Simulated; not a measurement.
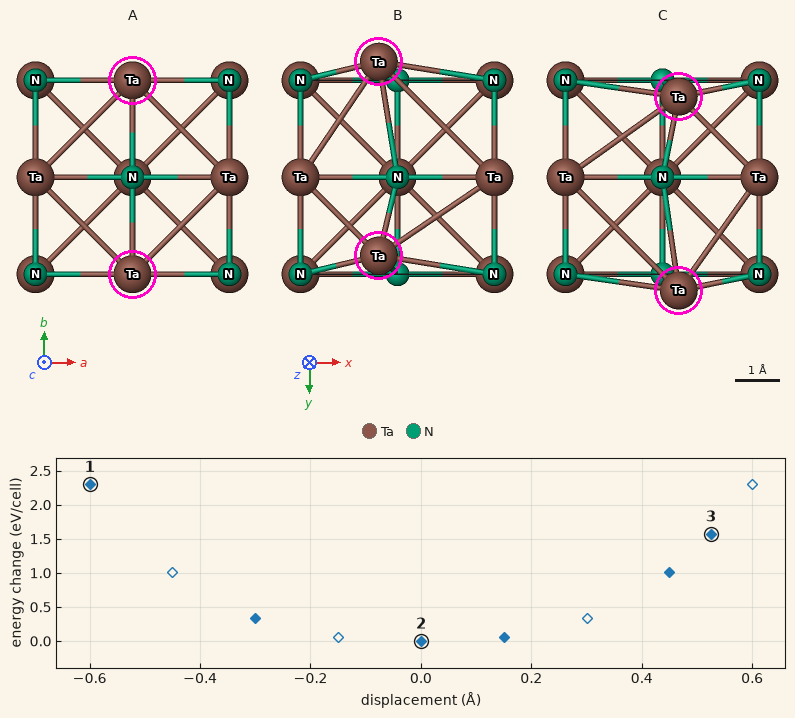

A scan of crystalline TaN (Fm-3m): a Ta atom (one in each cell of 8 atoms) is moved along Cartesian [1 1 0], all else fixed. The frames are shuffled; the numbered points of the plot belong to them. Hollow markers are points alike by symmetry, not computed again. The picture is a ball-and-stick view of the cell of the calculation, seen along the c axis. The ringed atoms are those of the scanned coordinate.

The calculation used DFT PBE, scalar-relativistic, plane waves, PAW. Settings: plane-wave cutoff 420 eV; k-point mesh 14 × 14 × 14; occupations gaussian; smearing width 0.15 eV; no spin polarisation. Energies (free energies at the smearing named) are counted from the relaxed crystal.

> Match the frames to the points.

Point 1 is frame B (the displacement −0.60 Å, 2.30 eV/cell); 2 is frame A (the displacement 0.00 Å, 0.00 eV/cell); 3 is frame C (the displacement 0.525 Å, 1.57 eV/cell). The lowest computed point lies at the displacement 0.00 Å (0.00 eV/cell). The well is symmetric. At the highest point the shortest interatomic distance is 1.83 Å, against 2.21 Å in the reference. The distortion takes the space group from Fm-3m to Amm2.

Timing: 6 of the runs behind this (PBE single point; inputs of 8 atoms) needed 8.5 to 48 s of wall time each (median 43 s), on one thread of AMD EPYC 9R45 (Zen 5). Launch command: `dft run input.yaml --threads 1 --pin off --max-ram 2560MiB --backend cpu --events-out ev --progress --plain --runs-dir out`. The hosts were shared, and the program was a development build.
